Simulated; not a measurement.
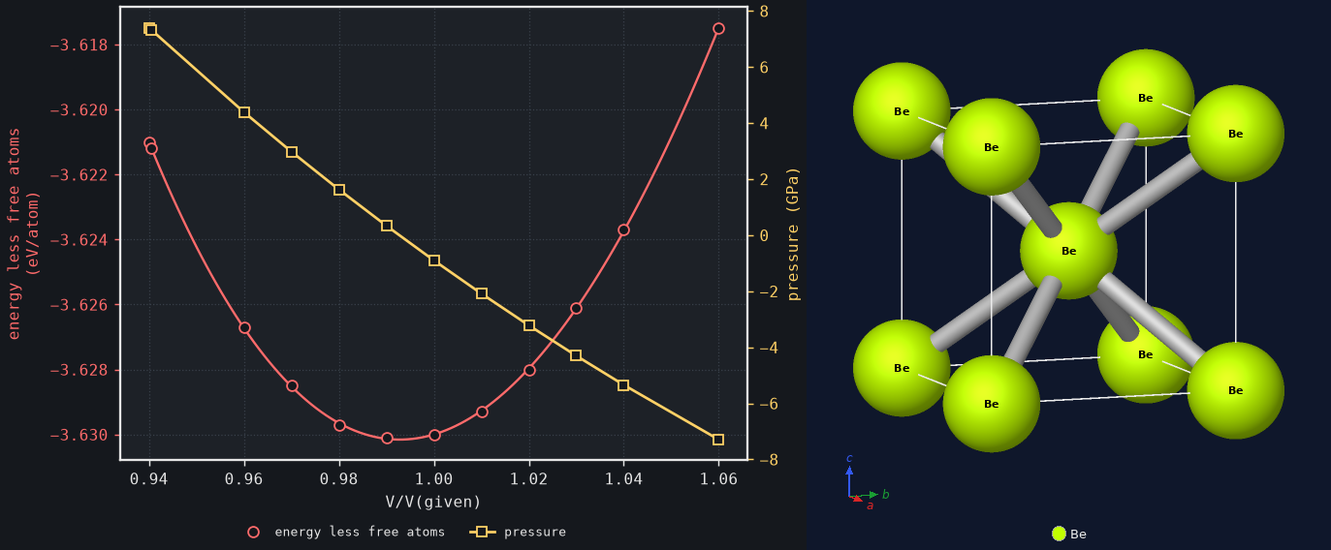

Caption: Energy less free atoms and pressure against V/V(given) for Be, space group Im-3m (No. 229). The conventional cell is drawn beside the plot.

V(given) is 7.87 Å³/atom.

A third-order Birch–Murnaghan fit gives V0 = 7.81 Å³/atom, B0 = 124 GPa. The energy less free atoms is −3.6210 eV/atom at V/V(given) 0.9400 and −3.6175 eV/atom at 1.0600; the lowest computed point is at V/V(given) 0.9900 (−3.6301 eV/atom), and no other minimum shows. The pressure falls from 7.4 GPa at V/V(given) 0.9400 to −7.3 GPa at 1.0600, and changes sign near 0.993.

Computed with an electronic-structure code: periodic Kohn-Sham DFT of a crystal at fixed atoms, scaled to the stated factor times the given cell; pressure positive in compression, energy less spherical unpolarised free atoms. Level: PBE.

```
           setting              value
            method  all-electron LAPW
        relativity             scalar
            k mesh           23×23×23
       occupations        Fermi–Dirac
    smearing width            0.03 eV
basis error target    0.25 (meV/atom)
           nucleus           Gaussian
```

Cell as given: a = 2.170 Å, b = 2.170 Å, c = 2.170 Å, α = 109.47°, β = 109.47°, γ = 109.47°; 1 atom.

Time and hardware: 12 timed runs behind this took 4.5 to 5.6 s of wall time each (median 4.7 s), on one thread of Intel Xeon Platinum 8488C (Sapphire Rapids). Launch command: `dft run input.yaml --threads 1 --pin off --max-ram 3072MiB --backend cpu --events-out ev --progress --plain --runs-dir out`. The hosts were shared with other jobs. The program was a development build.
